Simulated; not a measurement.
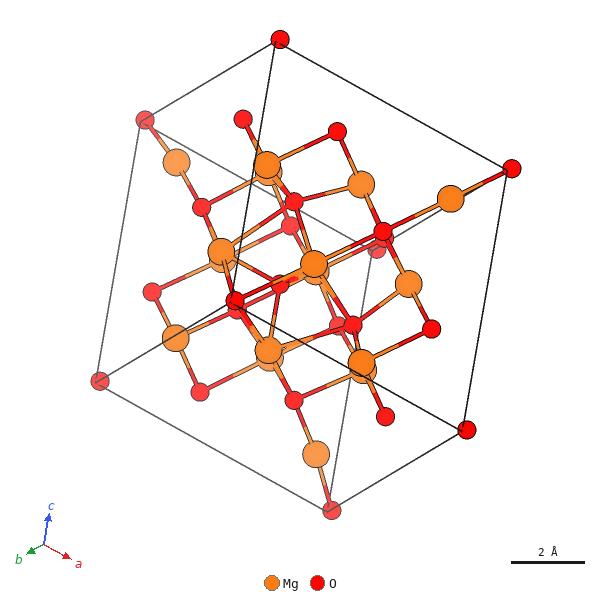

Crystal structure, ball-and-stick style, seen from a general direction. The wireframe shows the supercell. The host is MgO, in a cell of 32 sites, and the cell carries a charge of -2.

### What defect is present?

An interstitial oxygen atom. It is bonded to four Mg in a tetrahedral arrangement at about 1.9 Å.

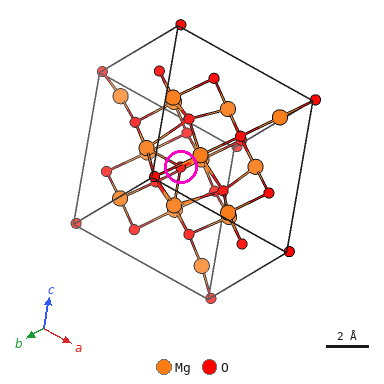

The same cell with a ring at the defect's site.

The atoms were relaxed in the host's cell with DFT PBE, scalar-relativistic, plane waves, PAW.

Cost: the PBE relaxation behind this (33 atoms in its input) took 44 s of wall time on 8 threads of Arm Neoverse V2, with a peak memory of 1.2 GiB. The machine was shared, and the program was a development build.
